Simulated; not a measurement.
**A series of single points on TaN**

System: TaN (2 atoms in the cell).
Method: DFT PBEsol, scalar-relativistic, plane waves, PAW, no spin polarisation.

The 6 runs differ only in the geometry, by a strain of the cell at fixed fractional positions. Against run 3, the strain is εxx = −0.88 η and εyy = η. The structure derives from an entry of the Crystallography Open Database.

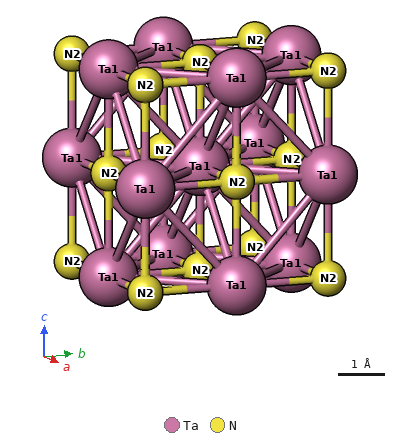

Figure 1. The structure of run 3 (ball-and-stick view of the cell 4 times as large as that of the calculation, set on its symmetry axes, seen slightly off an axis; atoms are numbered from 1 in the order of the input). An atom can appear more than once, as a periodic image.

## Input of run 3
```yaml
crystal:
  lattice:
    - [0.0, 2.0428125, 2.179]
    - [2.3151875, 0.0, 2.179]
    - [2.3151875, 2.0428125, 0.0]
  atoms:
    - { symbol: Ta, position: [0.5, 0.5, 0.5] }
    - { symbol: "N", position: [0.0, 0.0, 0.0] }
basis:
  ecutwfc: 420
kpoints:
  mp_grid: { grid: [18, 18, 18] }
hamiltonian:
  xc: pbesol
scf:
  occupations: { method: gaussian, width: 0.15 }
output:
  forces: true
  stress: true
  eigenvalues: true
```

Command:
```bash
dft run input.yaml --threads 1 --pin off --max-ram 2560MiB --backend cpu --events-out ev --progress --plain --runs-dir out
```

Run 4 differs from it as follows:
```diff
-    - [0.0, 2.0428125, 2.179]
-    - [2.3151875, 0.0, 2.179]
-    - [2.3151875, 2.0428125, 0.0]
+    - [0.0, 2.0972875, 2.179]
+    - [2.2607125, 0.0, 2.179]
+    - [2.2607125, 2.0972875, 0.0]
```

## Results, with one run withheld

```csv
run,strain parameter η (%),"free energy per atom, from the lowest run given (meV)",pressure (GPa)
1,−2.6667,295.45,28.87
2,−1.3333,208.06,22.37
3,0.0000,136.29,16.93
4,2.6667,?,?
5,4.0000,0.00,6.40
6,17.3333,399.30,36.40
```

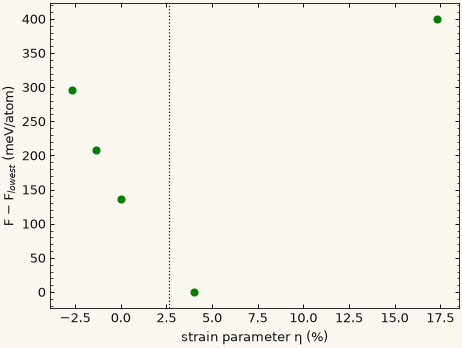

Figure 2. Free energy per atom of the runs given; the dotted line marks run 4.

Fit the runs given and predict run 4.

A cubic polynomial in the coordinate, fitted to the 5 runs given, misses them by at most 0.55 meV per atom. With x = η − 3.4667, it reads F = 11.113 − 22.76 x + 3.7864 x² − 0.0091013 x³ (meV per atom). At run 4 it gives 31.75 meV per atom, and the run itself gives 33.44. The fit has its minimum at η = 6.5055 %.

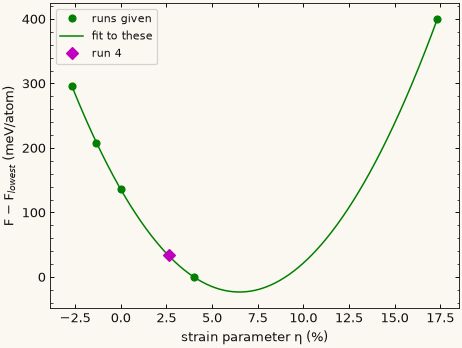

Figure 3. The fit and the withheld run.

## Output, shortened to warnings, some set-up lines, iterations and results (run 4)
```
Basis set: ecut = 420 eV, 391 PW (Γ), exchange–correlation on 48×48×48 points (8 copies of the dense FFT grid, shifted against one another)
Symmetry: 8 space group operations
k-points: 865 of 5832
Initial density: superposition of atomic densities (neutral atoms: chi_scale 0, normalization atom), corrected by the library's trained network
[...]
SCF iter   1: F=—  HF=-10186.950872 eV  |F-HF|=—  |Δ(HF+E_count)|=         —  Δρ=1.48e-2  dr2=4.44e-2  ethr=1.77e-3  ⟨swp⟩=5.2  Hψ=131113  notcnv=0  defer=305
SCF iter   2: F=—  HF=-10186.944617 eV  |F-HF|=—  |Δ(HF+E_count)|=   6.25e-3  Δρ=9.63e-3  dr2=2.07e-2  ethr=2.47e-4  ⟨swp⟩=1.0  Hψ=21625  notcnv=0  defer=305
SCF iter   3: F=—  HF=-10186.939527 eV  |F-HF|=—  |Δ(HF+E_count)|=   5.09e-3  Δρ=9.31e-4  dr2=1.16e-4  ethr=1.15e-4  ⟨swp⟩=2.1  Hψ=15452  notcnv=0  defer=305
SCF iter   4: F=—  HF=-10186.939463 eV  |F-HF|=—  |Δ(HF+E_count)|=   6.37e-5  Δρ=1.28e-4  dr2=3.86e-6  ethr=6.45e-7  ⟨swp⟩=2.5  Hψ=20438  notcnv=0  defer=305
SCF iter   5: F=—  HF=-10186.939461 eV  |F-HF|=—  |Δ(HF+E_count)|=   1.95e-6  Δρ=1.56e-5  dr2=1.50e-8  ethr=2.15e-8  ⟨swp⟩=2.2  Hψ=18984  notcnv=0  defer=305
SCF iter   6: F=-10186.939461 eV  HF=-10186.939461 eV  |F-HF|=2.18e-10  |Δ(HF+E_count)|=   5.28e-9  Δρ=2.20e-6  dr2=1.85e-10  ethr=8.32e-11  ⟨swp⟩=5.8  Hψ=62491  notcnv=0
SCF 1 converged in 6 iterations: F = -10186.939461 eV  dr2 = 1.85e-10
SCF converged after 6 iterations
Free energy (F): -10186.939461 eV
Harris-Foulkes:  -10186.939461 eV  (|F-HF|=2.18e-10)
Internal energy: -10186.929857 eV  (E = F + TS)
E sigma→0 (E₀):  -10186.934659 eV
Entropy (-TS):   -0.009604 eV (-4.802 meV/atom)
Fermi energy:    22.186380 eV
--- Per-component energies (eV) ---
  E_band       = -35.573659
  E_kinetic    = 503.252616
  E_local      = -569.273130  (includes V_loc(G=0)·N_el)
  E_nonlocal   = 63.386378
  E_hartree    = 192.760644
  E_xc         = -278.876364
  E_vxc        = -282.960723  (∫ρ·V_xc dr)
  E_paw        = -8395.879409  (= ΣΔE_a)
  E_vpaw       = -135.500340  (= ΣTr[D̂ρ^β])
  E_aug_tail   = 0.000245  (compensation charges beyond the density's cutoff)
  E_ewald      = -1702.542584
  E_core_change = 0.241745  (= ΣΔE_core)
  E_smearing   = -0.009604  (= −TS)
  E_closure    = -0.000000  (closes the sum)
  Σ components = -10186.939461   (vs F -10186.939461, Δ=0.00e0)
--- Forces (eV/Å), atoms counted from 1 ---
  atom   1  Ta     0.00000000    -0.00000000     0.00000000
  atom   2  N      0.00000000    -0.00000000    -0.00000000
  max |Σ_I F_I| component: 4.02e-29 eV/Å
--- Stress (GPa, compression-positive) ---
      -12.769292       0.000000      -0.000000
        0.000000      35.387496      -0.000000
       -0.000000      -0.000000       4.112344
  P = ⅓ Tr σ = 8.9102 GPa (89.102 kbar)
```

Notes: Spin–orbit coupling is left out, which matters for Ta.

Run times: 6 timed runs behind this (PBEsol single point; inputs of 2 atoms) took 12 s of wall time each, on one thread of Intel Xeon Platinum 8488C (Sapphire Rapids). The hosts were shared with other jobs. The program was a development build.
